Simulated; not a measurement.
The structure in question:

```
Si O
1.0
     5.10538    0.00000    0.00000
     0.00000   13.17009    0.00000
    -2.55269    0.00000    4.42139
Si O
6 12
Cartesian
  -1.2763 3.3961 2.2107
  -1.2763 8.9811 2.2107
  1.2763 12.7045 2.2107
  1.2763 7.1194 2.2107
  2.5527 5.2578 0.0000
  2.5527 10.8428 0.0000
  1.5930 11.7736 0.9197
  1.5930 6.1886 0.9197
  0.0000 2.4652 1.8395
  0.0000 8.0503 1.8395
  -0.9597 4.3269 3.5017
  -0.9597 9.9120 3.5017
  0.9597 11.7736 3.5017
  0.9597 6.1886 3.5017
  2.5527 2.4652 2.5819
  2.5527 8.0503 2.5819
  3.5123 4.3269 0.9197
  3.5123 9.9120 0.9197
```

> Give a crystallographic description of this input.

The structure is one of SiO₂. It belongs to space group P2 (No. 3) and has a primitive monoclinic lattice. It has 18 atoms to the cell (6 Si, 12 O). Neighbours within bonding distance: Si 2 to 4 (mean 3.7) and O 1 to 2 (mean 1.8). The contacts within bonding distance build SiO2 layers parallel to (010).

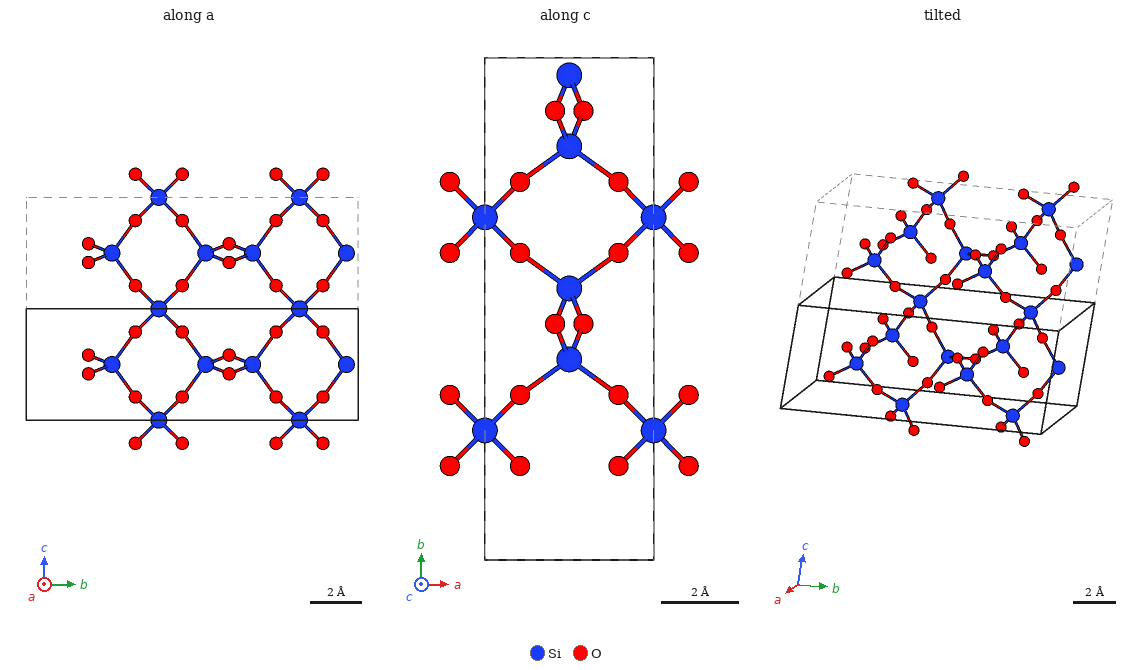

Structure drawing (ball-and-stick), viewed along the a axis, along the c axis and slightly off an axis. The drawing covers 1×1×2 cells, and the solid lines enclose one conventional unit cell. A few atoms beyond the faces are included. Colours: silicon blue, oxygen red.

Provenance: a structure listed in the Materials Project. The crystal was then opened or pressed together across a cut. The program was used for an electronic-structure calculation on it.

At this level of theory the run's own cell isn't at rest (forces up to 1.8 eV/Å), so its distances can differ from those at equilibrium, the more so the softer the solid.

The PBE single point behind this (18 atoms in its input) took 21 s (wall time) on 2 threads of AMD EPYC 7B13 (Zen 3), with a peak memory of 0.78 GiB. Launch command: `dft run input.yaml --threads 2 --pin off --max-ram 5120MiB --backend cpu --events-out ev --progress --plain --runs-dir out`. The host was shared, so the time is rough. The program was a development build.
